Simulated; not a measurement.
The cell of BaTiO₃ (R3m). Origin of the cell: the geometry relaxed with the program, DFT, LDA, plane waves, PAW.

```yaml
crystal:
  lattice:
    - [5.57594, 0.00000, 0.00000]
    - [-2.78797, 4.82891, 0.00000]
    - [0.00000, 0.00000, 6.84138]
  atoms:
    - { symbol: Ba, position: [0.33333, 0.66667, 0.66575] }
    - { symbol: Ti, position: [0.33333, 0.66667, 0.15691] }
    - { symbol: O, position: [0.49858, 0.99716, 0.00996] }
    - { symbol: O, position: [0.00284, 0.50142, 0.00996] }
    - { symbol: O, position: [0.49858, 0.50142, 0.00996] }
    - { symbol: Ba, position: [0.00000, 0.00000, 0.99908] }
    - { symbol: Ti, position: [0.00000, 0.00000, 0.49024] }
    - { symbol: O, position: [0.16525, 0.33050, 0.34329] }
    - { symbol: O, position: [0.66950, 0.83475, 0.34329] }
    - { symbol: O, position: [0.16525, 0.83475, 0.34329] }
    - { symbol: Ba, position: [0.66667, 0.33333, 0.33241] }
    - { symbol: Ti, position: [0.66667, 0.33333, 0.82357] }
    - { symbol: O, position: [0.83192, 0.66383, 0.67663] }
    - { symbol: O, position: [0.33617, 0.16808, 0.67663] }
    - { symbol: O, position: [0.83192, 0.16808, 0.67663] }
```

Bond valence s = exp((R0 − d)/b), R0 fitted to published crystal structures with b = 0.37 Å; R0 in Å: Ba2+–O 2.279; Ti4+–O 1.801.

**Calculate the bond-valence sums (anions within 5 Å).**

| site | x, y, z | formal valence | bond-valence sum | difference |
| --- | --- | --- | --- | --- |
| Ba1 | 0.333, 0.667, 0.666 | +2 | 3.05 | 1.05 |
| Ti1 | 0.333, 0.667, 0.157 | +4 | 3.88 | -0.12 |
| O1 | 0.499, 0.997, 0.010 | −2 | 2.31 | 0.31 |

The global instability index (root mean square of the differences over all atoms) is 0.53 v.u.: above 0.2, which by the usual rule of thumb marks a strained structure, or a parameter that doesn't suit the bond. Cells relaxed with LDA tend to have short bonds, which raises the sums.

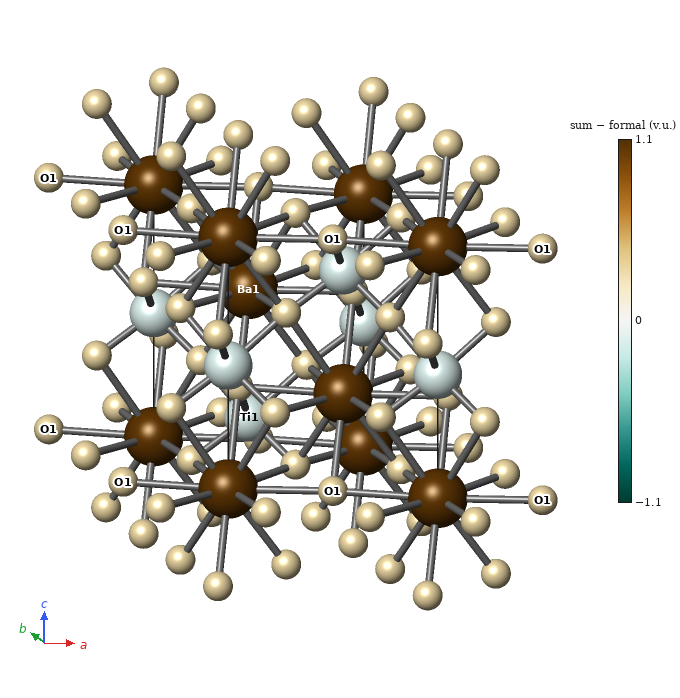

Atoms coloured by sum less the size of the formal valence, view slightly off an axis.

Timing: the LDA relaxation behind this (5 atoms in its input) took 30 s of wall time on 2 threads of AMD EPYC 7R13 (Zen 3), with a peak memory of 0.56 GiB. Command: `dft run input.yaml --threads 2 --pin off --max-ram 29491MiB --backend cpu --events-out ev --progress --plain --runs-dir out`. The host was shared, so the time is rough. The program was a development build.
